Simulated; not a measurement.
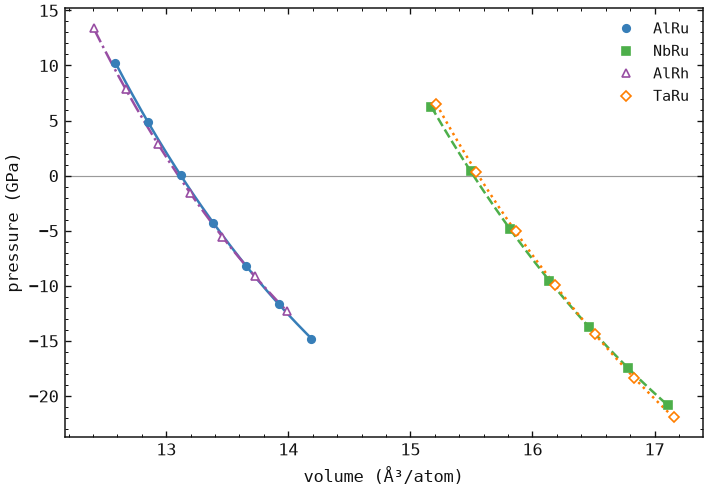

Plotted: pressure against volume, with one curve for each compound, for AlRh, AlRu, NbRu and TaRu (all in space group Pm-3m (No. 221)).

How it was computed, with an electronic-structure code: plane-wave DFT, no spin polarisation; energies at scaled volumes of the given cell, shape and fractions fixed, counted from the fit's minimum, third-order Birch-Murnaghan fit. Level: HSE06.

| setting | value |
| --- | --- |
| k mesh | 6×6×6 |
| occupations | Fermi–Dirac |
| smearing width | 0.05 eV |
| potentials | built-in PAW |
| wave cutoff | 420 eV |
| density cutoff | 1680 eV |

> Order the curves by fitted bulk modulus, smallest first.

AlRh 217.3, AlRu 223.9, NbRu 264.5, TaRu 272.9 GPa.

> For AlRu: read off the course of the pressure.

It falls from 10.25 GPa at volume 12.58 Å³/atom to −14.79 GPa at 14.19 Å³/atom, and changes sign near 13.12 Å³/atom.

Note: coarse k mesh (AlRu, AlRh).

The computed values:

AlRu:
```tsv
volume (Å³/atom)	pressure (GPa)
12.58	10.25
12.85	4.85
13.12	0.02
13.39	-4.30
13.65	-8.19
13.92	-11.67
14.19	-14.79
```

NbRu:
```tsv
volume (Å³/atom)	pressure (GPa)
15.17	6.26
15.49	0.40
15.82	-4.85
16.14	-9.54
16.46	-13.73
16.79	-17.48
17.11	-20.83
```

AlRh:
```tsv
volume (Å³/atom)	pressure (GPa)
12.40	13.41
12.67	7.85
12.93	2.88
13.20	-1.57
13.46	-5.55
13.72	-9.10
13.99	-12.28
```

TaRu:
```tsv
volume (Å³/atom)	pressure (GPa)
15.21	6.49
15.54	0.37
15.86	-5.06
16.19	-9.93
16.51	-14.35
16.83	-18.34
17.16	-21.94
```

Timing: 4 timed runs behind this (HSE06 equation of state; inputs of 2 atoms) took 2.3 to 3.9 min of wall time each, on 2 threads of AMD EPYC 7R13 (Zen 3). The hosts were shared, and the program was a development build.
